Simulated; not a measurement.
## Run report: Dy2C, single-point calculation (part 2 of 2)

Dy2C (R-3m, 3 atoms in the cell); DFT PBE+U by linear response, scalar-relativistic, plane waves, PAW; cutoff 420 eV, 8×8×8 k-mesh, Gaussian smearing of 0.05 eV, collinear spins. The structure derives from a Materials Project entry. The run did not end well. It belongs to a series of runs on one base structure; here: U by linear-response.

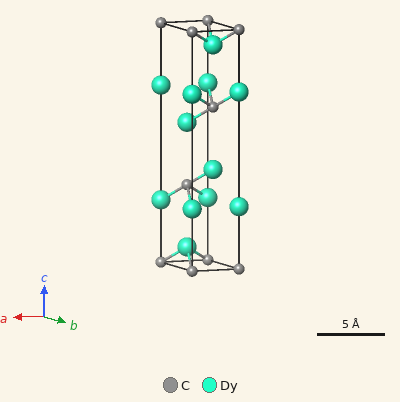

The structure (ball-and-stick view of the cell 3 times as large as that of the calculation, set on its symmetry axes, seen at an oblique angle). An atom can appear more than once, as a periodic image.

### The program's output, continued
```
SCF iter  47: F=—  HF=-21461.991600 eV  |F-HF|=—  |Δ(HF+E_count)|=   1.91e-2  Δρ=3.05e-2 (↑1.28e-2 ↓3.05e-2)  dr2=7.84e-1  dr2_m=1.71e-1  M=0.541 μB ∫|m|=9.837 μB  β_m=0.39  ethr=1.68e-4  ⟨swp⟩=2.0  Hψ=8581  notcnv=0  recentre
SCF iter  48: F=—  HF=-21461.983276 eV  |F-HF|=—  |Δ(HF+E_count)|=   8.32e-3  Δρ=8.48e-3 (↑8.48e-3 ↓1.66e-3)  dr2=1.51e-2  dr2_m=1.24e-2  M=0.188 μB ∫|m|=9.715 μB  β_m=0.70  ethr=1.68e-4  ⟨swp⟩=2.0  Hψ=8479  notcnv=0
SCF iter  49: F=—  HF=-21461.987541 eV  |F-HF|=—  |Δ(HF+E_count)|=   4.26e-3  Δρ=8.68e-3 (↑8.68e-3 ↓6.75e-3)  dr2=6.84e-2  dr2_m=1.93e-2  M=0.117 μB ∫|m|=9.708 μB  β_m=0.74  ethr=3.44e-5  ⟨swp⟩=2.6  Hψ=7767  notcnv=0  defer=20
SCF iter  50: F=—  HF=-21462.000914 eV  |F-HF|=—  |Δ(HF+E_count)|=   1.34e-2  Δρ=3.97e-2 (↑3.97e-2 ↓3.86e-2)  dr2=2.36e0  dr2_m=4.74e-1  M=-0.412 μB ∫|m|=9.717 μB  β_m=0.54  ethr=3.44e-5  ⟨swp⟩=4.2  Hψ=9509  notcnv=0  defer=26  recentre
SCF iter  51: F=—  HF=-21461.988098 eV  |F-HF|=—  |Δ(HF+E_count)|=   1.28e-2  Δρ=1.42e-3 (↑1.42e-3 ↓8.17e-4)  dr2=9.17e-4  dr2_m=4.94e-4  M=0.220 μB ∫|m|=9.700 μB  β_m=0.77  ethr=3.44e-5  ⟨swp⟩=2.1  Hψ=8027  notcnv=0  defer=5
SCF iter  52: F=—  HF=-21461.989392 eV  |F-HF|=—  |Δ(HF+E_count)|=   1.29e-3  Δρ=5.00e-3 (↑5.58e-4 ↓5.00e-3)  dr2=1.81e-2  dr2_m=3.55e-3  M=0.256 μB ∫|m|=9.745 μB  β_m=0.77  ethr=2.08e-6  ⟨swp⟩=4.0  Hψ=10796  notcnv=0  defer=1
SCF iter  53: F=—  HF=-21461.989079 eV  |F-HF|=—  |Δ(HF+E_count)|=   3.13e-4  Δρ=2.16e-3 (↑1.17e-3 ↓2.16e-3)  dr2=3.31e-3  dr2_m=9.02e-4  M=0.205 μB ∫|m|=9.691 μB  β_m=0.60  ethr=2.08e-6  ⟨swp⟩=3.7  Hψ=9856  notcnv=0
SCF iter  54: F=—  HF=-21461.989399 eV  |F-HF|=—  |Δ(HF+E_count)|=   3.20e-4  Δρ=2.84e-3 (↑2.84e-3 ↓2.79e-4)  dr2=5.34e-3  dr2_m=1.25e-3  M=0.190 μB ∫|m|=9.733 μB  β_m=0.53  ethr=2.08e-6  ⟨swp⟩=3.0  Hψ=9071  notcnv=0
SCF iter  55: F=—  HF=-21461.989510 eV  |F-HF|=—  |Δ(HF+E_count)|=   1.11e-4  Δρ=1.29e-3 (↑1.29e-3 ↓6.56e-4)  dr2=1.30e-3  dr2_m=3.16e-4  M=0.196 μB ∫|m|=9.716 μB  β_m=0.49  ethr=2.08e-6  ⟨swp⟩=2.0  Hψ=7292  notcnv=0
SCF iter  56: F=—  HF=-21461.989520 eV  |F-HF|=—  |Δ(HF+E_count)|=   1.03e-5  Δρ=3.23e-4 (↑2.37e-4 ↓3.23e-4)  dr2=9.07e-5  dr2_m=2.10e-5  M=0.205 μB ∫|m|=9.710 μB  β_m=0.74  ethr=2.08e-6  ⟨swp⟩=2.0  Hψ=7261  notcnv=0
SCF iter  57: F=—  HF=-21461.989542 eV  |F-HF|=—  |Δ(HF+E_count)|=   2.21e-5  Δρ=6.78e-4 (↑6.78e-4 ↓5.62e-4)  dr2=5.88e-4  dr2_m=1.22e-4  M=0.215 μB ∫|m|=9.709 μB  β_m=0.74  ethr=2.06e-7  ⟨swp⟩=2.9  Hψ=7423  notcnv=0
SCF iter  58: F=—  HF=-21461.989544 eV  |F-HF|=—  |Δ(HF+E_count)|=   2.00e-6  Δρ=6.13e-4 (↑5.21e-4 ↓6.13e-4)  dr2=4.99e-4  dr2_m=1.01e-4  M=0.213 μB ∫|m|=9.710 μB  β_m=0.80  ethr=2.06e-7  ⟨swp⟩=2.0  Hψ=7269  notcnv=0  defer=3
SCF iter  59: F=—  HF=-21461.989547 eV  |F-HF|=—  |Δ(HF+E_count)|=   2.63e-6  Δρ=8.04e-4 (↑8.04e-4 ↓7.13e-4)  dr2=8.67e-4  dr2_m=1.79e-4  M=0.191 μB ∫|m|=9.710 μB  β_m=0.50  ethr=2.06e-7  ⟨swp⟩=2.0  Hψ=7274  notcnv=0
SCF iter  60: F=—  HF=-21461.989544 eV  |F-HF|=—  |Δ(HF+E_count)|=   2.92e-6  Δρ=1.33e-4 (↑1.33e-4 ↓4.18e-5)  dr2=1.30e-5  dr2_m=3.05e-6  M=0.201 μB ∫|m|=9.710 μB  β_m=0.65  ethr=2.06e-7  ⟨swp⟩=2.0  Hψ=7259  notcnv=0
SCF iter  61: F=—  HF=-21461.989546 eV  |F-HF|=—  |Δ(HF+E_count)|=   2.34e-6  Δρ=4.04e-4 (↑4.04e-4 ↓3.03e-4)  dr2=1.92e-4  dr2_m=3.98e-5  M=0.195 μB ∫|m|=9.709 μB  β_m=0.42  ethr=2.95e-8  ⟨swp⟩=3.0  Hψ=7435  notcnv=0  recentre
SCF iter  62: F=—  HF=-21461.989546 eV  |F-HF|=—  |Δ(HF+E_count)|=   2.38e-8  Δρ=2.94e-4 (↑2.94e-4 ↓2.12e-4)  dr2=9.93e-5  dr2_m=2.05e-5  M=0.204 μB ∫|m|=9.707 μB  β_m=0.28  ethr=2.95e-8  ⟨swp⟩=2.0  Hψ=7278  notcnv=0
SCF iter  63: F=—  HF=-21461.989546 eV  |F-HF|=—  |Δ(HF+E_count)|=   3.66e-7  Δρ=2.81e-5 (↑2.81e-5 ↓2.05e-5)  dr2=9.28e-7  dr2_m=1.81e-7  M=0.200 μB ∫|m|=9.708 μB  β_m=0.64  ethr=2.95e-8  ⟨swp⟩=2.0  Hψ=7258  notcnv=0
SCF iter  64: F=—  HF=-21461.989547 eV  |F-HF|=—  |Δ(HF+E_count)|=   4.68e-7  Δρ=1.70e-4 (↑1.70e-4 ↓1.01e-4)  dr2=2.94e-5  dr2_m=6.05e-6  M=0.201 μB ∫|m|=9.707 μB  β_m=0.64  ethr=2.11e-9  ⟨swp⟩=5.0  Hψ=9515  notcnv=0
SCF iter  65: F=—  HF=-21461.989546 eV  |F-HF|=—  |Δ(HF+E_count)|=   5.15e-8  Δρ=1.31e-4 (↑1.31e-4 ↓1.21e-4)  dr2=2.41e-5  dr2_m=4.95e-6  M=0.197 μB ∫|m|=9.707 μB  β_m=0.44  ethr=2.11e-9  ⟨swp⟩=2.4  Hψ=7334  notcnv=0
SCF iter  66: F=—  HF=-21461.989546 eV  |F-HF|=—  |Δ(HF+E_count)|=   1.94e-8  Δρ=1.06e-4 (↑1.02e-4 ↓1.06e-4)  dr2=1.65e-5  dr2_m=3.35e-6  M=0.197 μB ∫|m|=9.707 μB  β_m=0.27  ethr=2.11e-9  ⟨swp⟩=2.0  Hψ=7267  notcnv=0
SCF iter  67: F=—  HF=-21461.989546 eV  |F-HF|=—  |Δ(HF+E_count)|=   7.59e-8  Δρ=2.10e-5 (↑2.10e-5 ↓1.15e-5)  dr2=4.21e-7  dr2_m=8.62e-8  M=0.199 μB ∫|m|=9.707 μB  β_m=0.25  ethr=2.11e-9  ⟨swp⟩=2.0  Hψ=7258  notcnv=0
SCF iter  68: F=—  HF=-21461.989546 eV  |F-HF|=—  |Δ(HF+E_count)|=  4.87e-10  Δρ=2.41e-6 (↑2.41e-6 ↓1.44e-6)  dr2=4.15e-9  dr2_m=8.66e-10  M=0.199 μB ∫|m|=9.707 μB  β_m=0.62  ethr=9.57e-10  ⟨swp⟩=2.0  Hψ=7258  notcnv=0
SCF iter  69: F=—  HF=-21461.989546 eV  |F-HF|=—  |Δ(HF+E_count)|=   2.33e-8  Δρ=3.28e-5 (↑3.28e-5 ↓2.68e-6)  dr2=7.19e-7  dr2_m=1.60e-7  M=0.199 μB ∫|m|=9.708 μB  β_m=0.62  ethr=9.43e-12  ⟨swp⟩=5.2  Hψ=13113  notcnv=0
SCF iter  70: F=—  HF=-21461.989546 eV  |F-HF|=—  |Δ(HF+E_count)|=   6.81e-9  Δρ=4.39e-5 (↑4.39e-5 ↓4.11e-5)  dr2=2.74e-6  dr2_m=5.58e-7  M=0.198 μB ∫|m|=9.707 μB  β_m=0.37  ethr=9.43e-12  ⟨swp⟩=4.3  Hψ=11572  notcnv=0  recentre
SCF iter  71: F=—  HF=-21461.989546 eV  |F-HF|=—  |Δ(HF+E_count)|=   1.34e-8  Δρ=7.37e-6 (↑7.21e-6 ↓7.37e-6)  dr2=8.38e-8  dr2_m=1.66e-8  M=0.199 μB ∫|m|=9.707 μB  β_m=0.28  ethr=9.43e-12  ⟨swp⟩=3.1  Hψ=8162  notcnv=0
SCF iter  72: F=—  HF=-21461.989546 eV  |F-HF|=—  |Δ(HF+E_count)|=  1.31e-10  Δρ=6.67e-6 (↑6.67e-6 ↓5.66e-6)  dr2=6.08e-8  dr2_m=1.18e-8  M=0.199 μB ∫|m|=9.707 μB  β_m=0.64  ethr=9.43e-12  ⟨swp⟩=2.0  Hψ=7258  notcnv=0
SCF iter  73: F=—  HF=-21461.989546 eV  |F-HF|=—  |Δ(HF+E_count)|=  7.28e-12  Δρ=5.75e-6 (↑5.75e-6 ↓5.13e-6)  dr2=4.59e-8  dr2_m=9.27e-9  M=0.199 μB ∫|m|=9.707 μB  β_m=0.34  ethr=9.43e-12  ⟨swp⟩=2.0  Hψ=7259  notcnv=0
SCF iter  74: F=—  HF=-21461.989546 eV  |F-HF|=—  |Δ(HF+E_count)|=  2.04e-10  Δρ=1.77e-6 (↑1.77e-6 ↓1.44e-6)  dr2=3.88e-9  dr2_m=8.24e-10  M=0.199 μB ∫|m|=9.707 μB  β_m=0.30  ethr=9.43e-12  ⟨swp⟩=2.0  Hψ=7258  notcnv=0
SCF iter  75: F=—  HF=-21461.989546 eV  |F-HF|=—  |Δ(HF+E_count)|=  2.91e-11  Δρ=7.78e-7 (↑7.64e-7 ↓7.78e-7)  dr2=8.92e-10  dr2_m=1.93e-10  M=0.199 μB ∫|m|=9.707 μB  β_m=0.41  ethr=8.81e-12  ⟨swp⟩=2.0  Hψ=7258  notcnv=0
SCF iter  76: F=—  HF=-21461.989546 eV  |F-HF|=—  |Δ(HF+E_count)|=  5.82e-11  Δρ=2.03e-6 (↑2.03e-6 ↓1.51e-6)  dr2=4.90e-9  dr2_m=9.80e-10  M=0.199 μB ∫|m|=9.707 μB  β_m=0.31  ethr=2.03e-12  ⟨swp⟩=2.1  Hψ=7266  notcnv=0  recentre
SCF iter  77: F=—  HF=-21461.989546 eV  |F-HF|=—  |Δ(HF+E_count)|=  1.82e-11  Δρ=1.86e-7 (↑1.86e-7 ↓9.84e-8)  dr2=3.79e-11  dr2_m=5.99e-12  M=0.199 μB ∫|m|=9.707 μB  β_m=0.66  ethr=2.03e-12  ⟨swp⟩=2.0  Hψ=7258  notcnv=0
SCF iter  78: F=—  HF=-21461.989546 eV  |F-HF|=—  |Δ(HF+E_count)|=  4.00e-11  Δρ=2.17e-6 (↑2.17e-6 ↓1.89e-6)  dr2=6.35e-9  dr2_m=1.28e-9  M=0.199 μB ∫|m|=9.707 μB  β_m=0.66  ethr=1.00e-12  ⟨swp⟩=2.0  Hψ=7258  notcnv=0
SCF iter  79: F=—  HF=-21461.989546 eV  |F-HF|=—  |Δ(HF+E_count)|=  2.18e-11  Δρ=1.04e-6 (↑6.53e-7 ↓1.04e-6)  dr2=1.12e-9  dr2_m=2.33e-10  M=0.199 μB ∫|m|=9.707 μB  β_m=0.39  ethr=1.00e-12  ⟨swp⟩=2.0  Hψ=7258  notcnv=0
SCF iter  80: F=—  HF=-21461.989546 eV  |F-HF|=—  |Δ(HF+E_count)|=  3.64e-12  Δρ=3.92e-7 (↑3.82e-7 ↓3.92e-7)  dr2=2.28e-10  dr2_m=4.56e-11  M=0.199 μB ∫|m|=9.707 μB  β_m=0.50  ethr=1.00e-12  ⟨swp⟩=2.0  Hψ=7258  notcnv=0
SCF iter  81: F=—  HF=-21461.989546 eV  |F-HF|=—  |Δ(HF+E_count)|=  7.28e-12  Δρ=3.85e-7 (↑3.85e-7 ↓3.13e-7)  dr2=1.87e-10  dr2_m=3.77e-11  M=0.199 μB ∫|m|=9.707 μB  β_m=0.75  ethr=1.00e-12  ⟨swp⟩=2.0  Hψ=7258  notcnv=0
SCF iter  82: F=—  HF=-21461.989546 eV  |F-HF|=—  |Δ(HF+E_count)|=  3.64e-12  Δρ=1.66e-7 (↑1.57e-7 ↓1.66e-7)  dr2=4.08e-11  dr2_m=8.19e-12  M=0.199 μB ∫|m|=9.707 μB  β_m=0.52  ethr=1.00e-12  ⟨swp⟩=2.0  Hψ=7258  notcnv=0
SCF iter  83: F=—  HF=-21461.989546 eV  |F-HF|=—  |Δ(HF+E_count)|=    0.00e0  Δρ=2.38e-7 (↑2.31e-7 ↓2.38e-7)  dr2=8.46e-11  dr2_m=1.71e-11  M=0.199 μB ∫|m|=9.707 μB  β_m=0.56  ethr=1.00e-12  ⟨swp⟩=2.0  Hψ=7258  notcnv=0
SCF iter  84: F=—  HF=-21461.989546 eV  |F-HF|=—  |Δ(HF+E_count)|=    0.00e0  Δρ=1.00e-7 (↑1.00e-7 ↓5.91e-8)  dr2=1.02e-11  dr2_m=2.11e-12  M=0.199 μB ∫|m|=9.707 μB  β_m=0.61  ethr=1.00e-12  ⟨swp⟩=2.0  Hψ=7258  notcnv=0
SCF iter  85: F=-21461.989546 eV  HF=-21461.989546 eV  |F-HF|=7.28e-12  |Δ(HF+E_count)|=    0.00e0  Δρ=7.65e-8 (↑7.65e-8 ↓6.20e-8)  dr2=7.40e-12  dr2_m=1.51e-12  M=0.199 μB ∫|m|=9.707 μB  ethr=1.00e-12  ⟨swp⟩=2.0  Hψ=7258  notcnv=0
SCF 1 converged in 85 iterations: F = -21461.989546 eV  dr2 = 7.40e-12
  greatest PAW one-centre occupation: 0.999 electrons in one spin orbital (limit 2), on the Dy atom at site 1 (counted from 0), in its partial waves of l = 0
LR-U reference ψ shed before the perturbed-orbit SCFs — 0.09 GiB of wavefunction and exchange-operator storage released
NSCF: frozen V_eff on 65 k-points
NSCF: frozen V_eff on 300 k-points
DFPT response loops at q = (0, 0, -0.5) (fractional): preconditioner auto → Kerker (q_TF=auto, 2.535 Å⁻¹) (partly filled bands, converged f_vac=0.000); β = 1.00, the filter's whole step (`scf.mixing.beta` (0.30) is not read by the response loops under this deck's `scf.mixing.preconditioner`; to damp them name `kerker` or `kerker_dos`, under which they read `scf.mixing.beta`, and type it under 1.00, their step now; both keys bind the ground state too); Broyden in place of MSR1
NSCF: frozen V_eff on 300 k-points
DFPT response loops at q = (0, -0.5, -0.5) (fractional): mixed as the last ones told, above
NSCF: frozen V_eff on 65 k-points
DFPT response loops at q = (0, 0, 0) (fractional): mixed as the last ones told, above
NSCF: frozen V_eff on 130 k-points
DFPT response loops at q = (-0.5, -0.5, -0.5) (fractional): mixed as the last ones told, above
LR-U cycle 1: largest |computed − input| of the U and V asked for = 5.3592 eV
LR-U result after 1 cycle(s), on the 2×2×2 q mesh at shift [0, 0, 0]:
  orbit [1]: n₀ = 9.2832, χ₀ = -5.6947 eV⁻¹, χ = -0.1803 eV⁻¹, U = 5.363 eV, projected Ū = 5.359 eV over the magnetic orbit of site 1 (written back: yes)
  orbit [2]: n₀ = 9.2974, χ₀ = -12.4968 eV⁻¹, χ = -0.1838 eV⁻¹, U = 5.356 eV, projected Ū = 5.359 eV over the magnetic orbit of site 1 (written back: yes)
Projection onto the magnetic group — largest deviation of an averaged readout from the mean over its partners: max |U − Ū| = 3.4e-3 eV
  q = [0.0000, 0.0000, 0.0000], weight 0.1250: sites [1, 2] shifted on 65 pairs of k-points with 33 bands, 29 passes, the loops' stops and last bands leave some 1.3e-4 eV⁻¹ in χ
  q = [0.0000, 0.0000, -0.5000], weight 0.3750: sites [1, 2] shifted on 150 pairs of k-points with 33 bands, 50 passes, the loops' stops and last bands leave some 1.2e-4 eV⁻¹ in χ
  q = [0.0000, -0.5000, -0.5000], weight 0.3750: sites [1, 2] shifted on 150 pairs of k-points with 33 bands, 52 passes, the loops' stops and last bands leave some 9.2e-5 eV⁻¹ in χ
  q = [-0.5000, -0.5000, -0.5000], weight 0.1250: sites [1, 2] shifted on 65 pairs of k-points with 33 bands, 36 passes, the loops' stops and last bands leave some 1.4e-4 eV⁻¹ in χ
SCF iter   1: F=—  HF=-21456.328241 eV  |F-HF|=—  |Δ(HF+E_count)|=         —  Δρ=3.84e-1 (↑3.84e-1 ↓3.84e-1)  dr2=7.79e1  dr2_m=6.91e1  M=-0.000 μB ∫|m|=14.353 μB  β_m=1.00  ethr=3.10e-3  ⟨swp⟩=5.7  Hψ=17302  notcnv=0
preconditioner: auto → Kerker (q_TF=auto, 2.535 Å⁻¹)  [metal: Δε(μ)=0.011 eV  Ē_g=11.670 eV  σ=0.050 eV  W_gap=0.13  n_scr=22 (ndim 8)  ℏωp=28.4 eV  f_vac=0.000  D(μ)=4.37/eV (n_scr^D=42)]
spin=Collinear: Kerker preconditioning applied to the charge; magnetization (m = ρ↑ − ρ↓) channel mixes plain (no charge-response kernel on spin).
Step cancelled. What follows is not a result of the run: it is the report of the last solve that finished, which converged after 85 SCF iterations.
Magnetization: 0.1992 μB (22.0996 up, 21.9004 down)
Absolute magnetization: 9.7060 μB (∫|ρ↑−ρ↓|, with the PAW one-centre terms)
Spin contamination: 4.6118 ħ² per cell (⟨S²⟩ above its minimum at these occupations)
Per-site moments (μB) at R_I (Å): [(0.030052994700723246, 1.0177546462985236), (4.720741935050816, 1.0177598043977096), (-4.677098314889949, 1.0177546462985236)]
Free energy (F): -21461.989546 eV
Harris-Foulkes:  -21461.989546 eV  (|F-HF|=7.28e-12)
Internal energy: -21461.961004 eV  (E = F + TS)
E sigma→0 (E₀):  -21461.975275 eV
Entropy (-TS):   -0.028542 eV (-9.514 meV/atom)
Fermi energy:    12.119391 eV
--- Per-component energies (eV) ---
  E_band       = 13.543824
  E_kinetic    = 828.927948
  E_local      = -7288.990097  (includes V_loc(G=0)·N_el)
  E_nonlocal   = 1560.637085
  E_hartree    = 3029.496260
  E_xc         = -417.897816
  E_vxc        = -485.080011  (∫ρ·V_xc dr)
  E_paw        = -13909.129196  (= ΣΔE_a)
  E_vpaw       = -660.943649  (= ΣTr[D̂ρ^β])
  E_aug_tail   = 0.000001  (compensation charges beyond the density's cutoff)
  E_ewald      = -5265.005189
  E_smearing   = -0.028542  (= −TS)
  E_closure    = -0.000000  (closes the sum)
  Σ components = -21461.989546   (vs F -21461.989546, Δ=0.00e0)
--- Forces (eV/Å), atoms counted from 1 ---
  atom   1  C      0.00000000    -0.00000000     0.03058461
  atom   2  Dy     0.00000000     0.00000000    -0.00139065
  atom   3  Dy    -0.00000000    -0.00000000    -0.02919498
  max |Σ_I F_I| component: 1.02e-6 eV/Å
--- Stress (GPa, compression-positive) ---
        0.736927       0.000000       0.000000
        0.000000       0.736927      -0.000000
        0.000000      -0.000000       1.542570
  P = ⅓ Tr σ = 1.0055 GPa (10.055 kbar)
End of that report.
Error: SIGTERM received: cancelled by the caller after 1 completed SCF iterations
```

This output came from the following input.

### The input
```yaml
crystal:
  lattice:
    - [1.786647378, 1.0315213446, 6.1798337188]
    - [-1.786647378, 1.0315213446, 6.1798337188]
    - [0.0, -2.0630426892, 6.1798337188]
  atoms:
    - { symbol: C, position: [4.099e-07, 4.099e-07, 4.099e-07] }
    - { symbol: Dy, position: [0.2603385313, 0.2603385313, 0.2603385313], spin: 5.0 }
    - { symbol: Dy, position: [0.7396610588, 0.7396610588, 0.7396610588], spin: -5.0 }
basis:
  ecutwfc: 420
  ecutrho_ratio: 4
kpoints:
  mp_grid: { grid: [8, 8, 8] }
hamiltonian:
  xc: pbe
  hubbard:
    sites: [{ species: Dy, l: f, u_eff: linear-response }]
    lr: { qmesh: [2, 2, 2] }
scf:
  occupations: { method: gaussian, width: 0.05 }
output:
  forces: true
  stress: true
  eigenvalues: true
  populations: true
  hubbard: { sites: [{ species: Dy, l: f }] }
  dos: { projected: true, de: 0.02 }
  write_density: true
  write_potential: true
  elf: true
  volumetric_format: npy
magnetization:
  spin_polarized: true
```

Command:
```bash
dft run input.yaml --threads 4 --pin off --max-ram 6144MiB --backend cpu --events-out ev --progress --plain --runs-dir out
```

### Outcome

- outcome: stopped at the time limit
- space group (tolerance 0.01 Å): R-3m (166)
- hardware: 4 threads of Arm Neoverse V1, 24 GiB of memory available, shared host
- wall time: 9.2 min (CPU time 36 min)
- peak memory: 1.5 GiB

### What went wrong

The run was cut off by its time limit, so the output is incomplete. The program warns: the SCF threshold is looser than advised for the printed stress.
